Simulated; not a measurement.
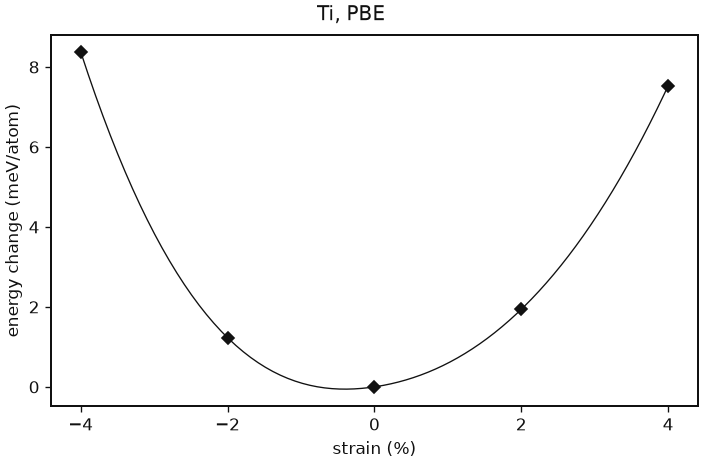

**Figure.** Energy change against strain for Ti, space group Fm-3m (No. 225).

The energy rises on both sides of the starting structure, which is therefore the lowest of these points. The energy change is 8.38 meV/atom at strain −4 % and 7.53 meV/atom at 4 %; the lowest computed point is at strain 0 % (0.00 meV/atom). The solid is metallic at every point.

Computed with an electronic-structure code: energy, stress and cell of a relaxed crystal along a series of strains, atoms and what the cell freedom names relaxed within the symmetry; plane waves with PAW datasets, Γ-centred k mesh; energies extrapolated to zero smearing. Level: PBE, no spin polarisation.

- wave cutoff: 420 eV
- k mesh: 14×14×10
- occupations: Gaussian
- smearing width: 0.1 eV
- strain kind: uniaxial along a
- cell freedom: lengths b and c free, angles held

Cell as given: a = 2.908 Å, b = 2.908 Å, c = 4.112 Å, α = 90.00°, β = 90.00°, γ = 90.00°; 2 atoms.

Note: given cell holds a small stress on this mesh.

Wall time of the runs with 2 atoms in the input: PBE single point, 8 s; PBE cell relaxation (4 runs), 92 s to 2 min each. They ran on one thread (processor not recorded). The times give a sense of scale, and aren't a controlled comparison. The program was a development build.
